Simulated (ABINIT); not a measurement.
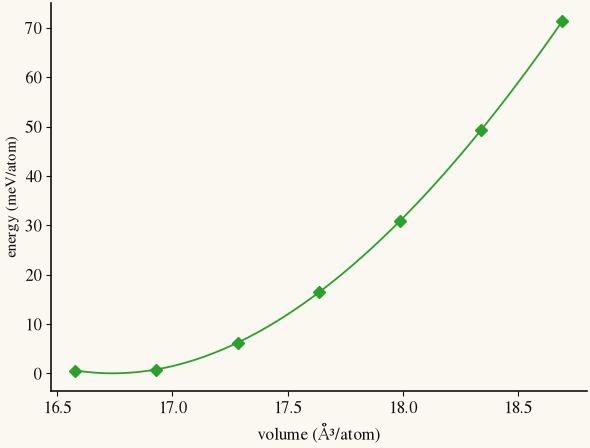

Plotted: energy against volume.

How it was computed, with ABINIT 10.8.3: plane-wave DFT, no spin polarisation; energies at scaled volumes of the given cell, shape and fractions fixed, counted from the fit's minimum, third-order Birch-Murnaghan fit. Level: PBEsol.

> For which of these solids was it computed?
A. Ti, P6_3/mmc (No. 194)
B. Ta₂C, P-3m1 (No. 164)
C. TaSi₂, P6_222 (No. 180)

A, Ti: energy from 0.59 meV/atom to 71.39 meV/atom, V0 16.74 Å³/atom, B0 118 GPa. The others give: TaSi₂, energy from 0.39 meV/atom to 35.04 meV/atom, V0 14.34 Å³/atom, B0 195 GPa; Ta₂C, energy from 1.11 meV/atom to 55.83 meV/atom, V0 13.63 Å³/atom, B0 289 GPa.

For Ta₂C, limits of the calculation: pressures at fixed basis lie under the slope of the energies; the atomic fractions, and in a volume scan the shape, are frozen while scaling, which makes layered, chain and framework solids too stiff.

For TaSi₂, limits of the calculation: pressures at fixed basis lie under the slope of the energies; the atomic fractions, and in a volume scan the shape, are frozen while scaling, which makes layered, chain and framework solids too stiff.

For Ti, limits of the calculation: pressures at fixed basis lie under the slope of the energies; the atomic fractions, and in a volume scan the shape, are frozen while scaling, which makes layered, chain and framework solids too stiff.

Time and hardware: 3 timed runs behind this (PBEsol equation of state; inputs of 2 to 9 atoms) took 8 to 15 min of wall time each, on 1 to 4 threads or MPI ranks of Arm Neoverse V2. Launch command of the longest: `abinit run.abi > log 2>&1`. The hosts were shared with other jobs.
